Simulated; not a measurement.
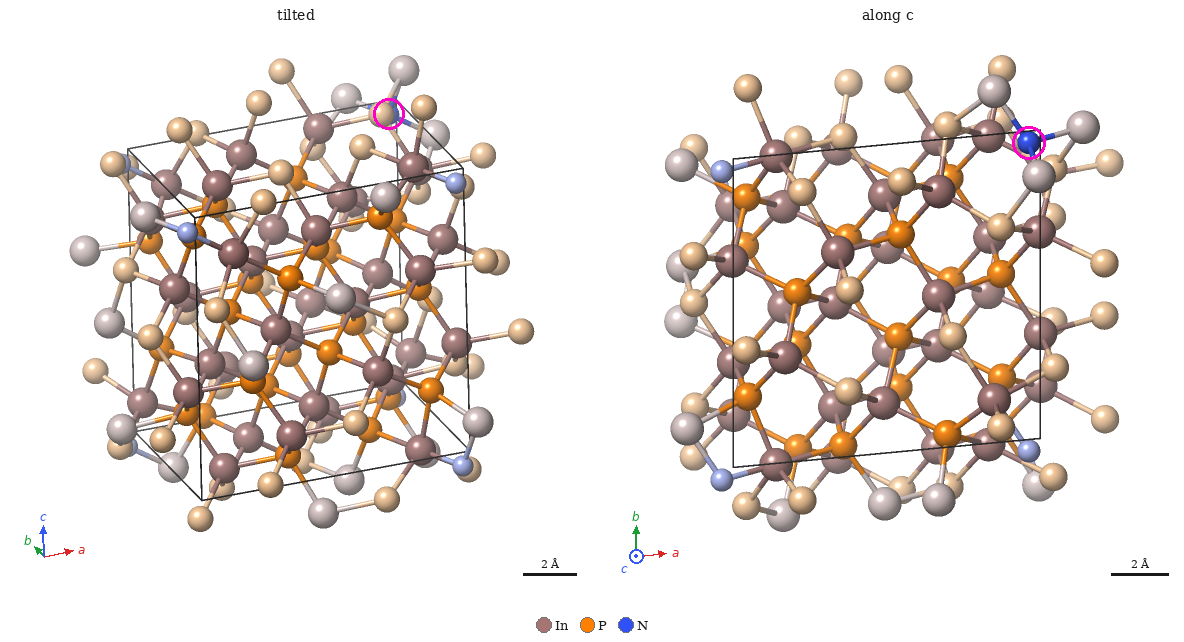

The image is a ball-and-stick drawing of a crystal, viewed slightly off an axis and along the c axis. The box is the simulation cell; atoms on or close to its faces, edges and corners are drawn wherever they repeat. The first bonded neighbours in the surrounding cells are also shown, in fainter colours.

Counted as bonded: In–N up to 2.77 Å, In–P up to 3.24 Å (cut-off distances).

The composition is In24P24N.

**Describe the environment of the P atoms.**

Each P has four In in a distorted tetrahedral arrangement at about 2.5 to 2.7 Å.

**Describe the circled atom and its bonds.**

It is the only nitrogen atom in the cell, bonded to three In in a trigonal pyramidal arrangement at about 2.2 Å.

**What is the topology of the bonding, in broad terms?**

The bonds build a three-dimensional framework.

**How many atoms is each element bonded to?**

With the bonds drawn, the coordination numbers are In 4 to 5 (mean 4.1).

The model was built from a structure listed in the Materials Project, repeated into a supercell with a point defect put in. The atoms were relaxed in a fixed cell with DFT PBE, scalar-relativistic, plane waves, PAW.

The PBE relaxation behind this (49 atoms in its input) took 8.1 min (wall time) on 4 threads of Intel Xeon at 2.5 GHz (Skylake/Cascade Lake), with a peak memory of 6.9 GiB. Command: `dft run input.yaml --threads 4 --pin off --max-ram 10240MiB --backend cpu --events-out ev --progress --plain --runs-dir out`. The host was shared with other jobs. The program was a development build.
